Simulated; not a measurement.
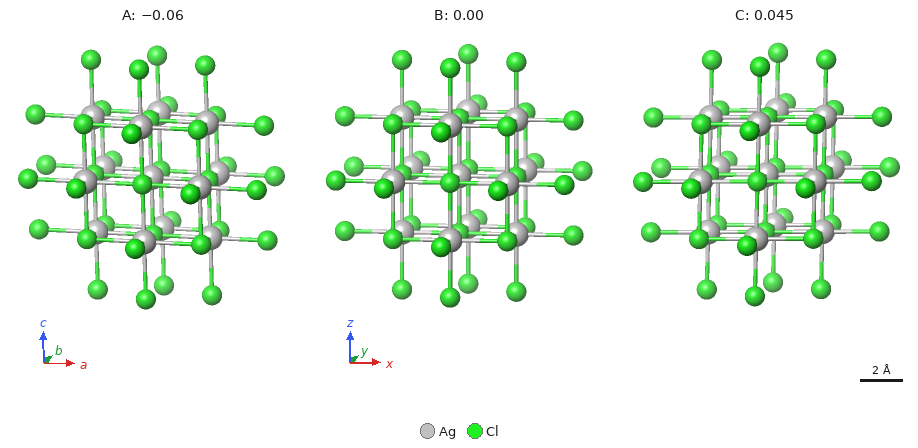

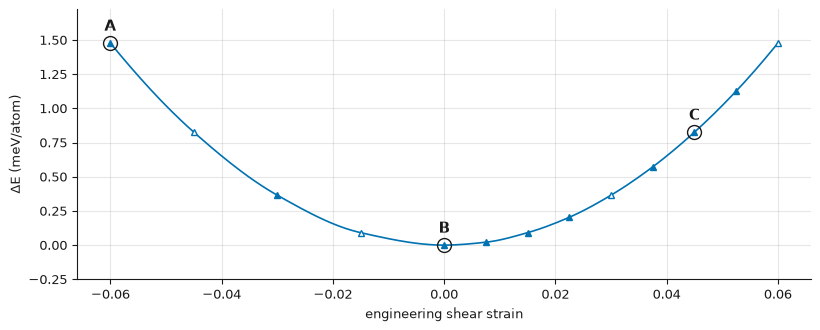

Energy scan for a crystal of AgCl (Fm-3m), in which the cell is strained in shear in the xz plane, with the atoms kept at their fractional coordinates. x, y and z are the Cartesian axes of the input. The lettered frames are marked on the plot. Hollow markers are points alike by symmetry, not computed again. A ball-and-stick model of the conventional cell (4 times the calculation's cell), seen along the b axis, with a slight tilt. Lengths and directions refer to the drawn axes.

These are results of an electronic-structure code, DFT PBE, scalar-relativistic, plane waves, PAW, not measurements. Set-up: plane-wave cutoff 420 eV; k-point mesh 8 × 8 × 8; occupations gaussian; smearing width 0.05 eV; no spin polarisation. Energies (free energies at the smearing named) are counted from the cell as listed in its source, which wasn't relaxed.

Describe the profile.

Answer. Of the computed points the lowest is at the strain 0.00, 0.00 meV/atom. At the ends of the scan the energy is 1.48 meV/atom (−0.06) and 1.48 meV/atom (0.06). The unrelaxed reference is under a pressure of 1.6 GPa. The distortion takes the space group from Fm-3m to Immm. At the strain −0.06 the cell of the drawing goes a 5.546 → 5.549 Å, c 5.546 → 5.549 Å, β 90.0° → 93.4°.

Cost: 9 of the runs behind this (PBE single point; inputs of 2 atoms) took 2.8 to 3.6 s of wall time each (median 2.8 s), on one thread of Arm Neoverse N1 or Arm Neoverse V2. Launch command: `dft run input.yaml --threads 1 --pin off --max-ram 2560MiB --backend cpu --events-out ev --progress --plain --runs-dir out`. The hosts were shared, and the program was a development build.
